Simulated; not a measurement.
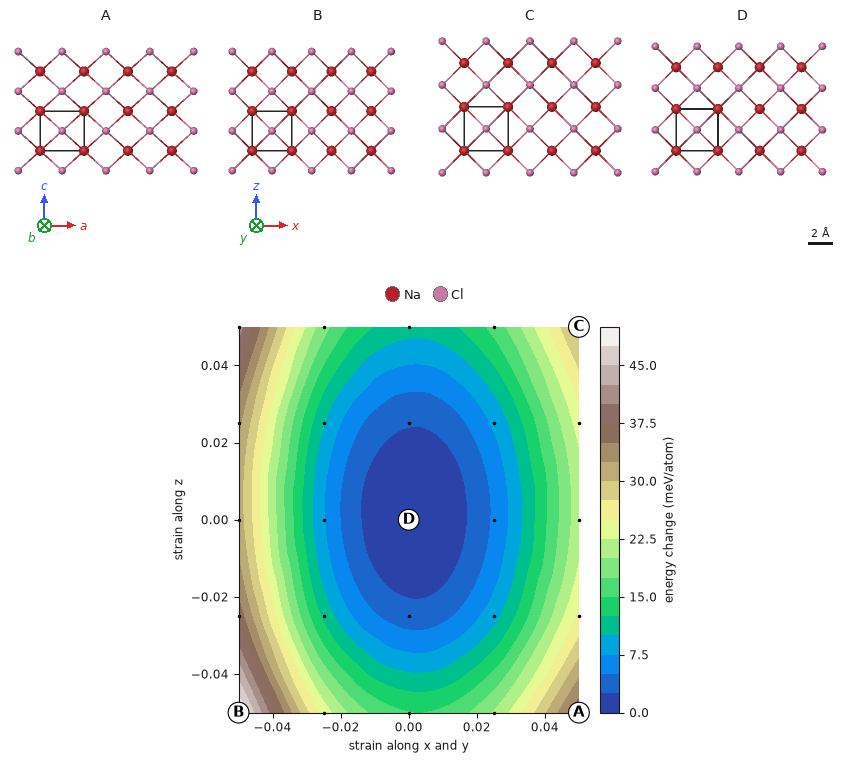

Energy scan for a crystal of NaCl (Pm-3m), in which the cell is strained equally along x and y and separately along z, with the atoms kept at their fractional coordinates. x, y and z are the Cartesian axes of the input. The map is interpolated between the computed points (dots). The lettered frames are marked on it. The picture is a ball-and-stick view of the cell of the calculation, repeated 3 × 1 × 2 with one cell outlined, seen along the b axis.

The calculation used DFT PBE, scalar-relativistic, plane waves, PAW. Settings: plane-wave cutoff 420 eV; k-point mesh 6 × 6 × 6; occupations gaussian; smearing width 0.05 eV; no spin polarisation. Energies (free energies at the smearing named) are counted from the cell as listed in its source, which wasn't relaxed.

**Where is the lowest point of the map, and what else does it tell?**

In pairs of (strain along x and y; strain along z): the lowest computed point lies at (0.000, 0.000) (0.0 meV/atom), the highest at (−0.050, −0.050) (49.8 meV/atom).  Over the ranges scanned the energy rises more along the first axis, the in-plane strain. The pressure runs from −2.6 GPa at (0.050, 0.050) to 5.9 GPa at (−0.050, −0.050). The frames lie at A (0.050, −0.050): 36.8 meV/atom, B (−0.050, −0.050): 49.8 meV/atom, C (0.050, 0.050): 30.9 meV/atom, D (0.000, 0.000): 0.0 meV/atom.

Run times: 25 of the runs behind this (PBE single point; inputs of 2 atoms) took 0.54 to 0.95 s of wall time each (median 0.83 s), on one thread (processor not recorded). The program was a development build.
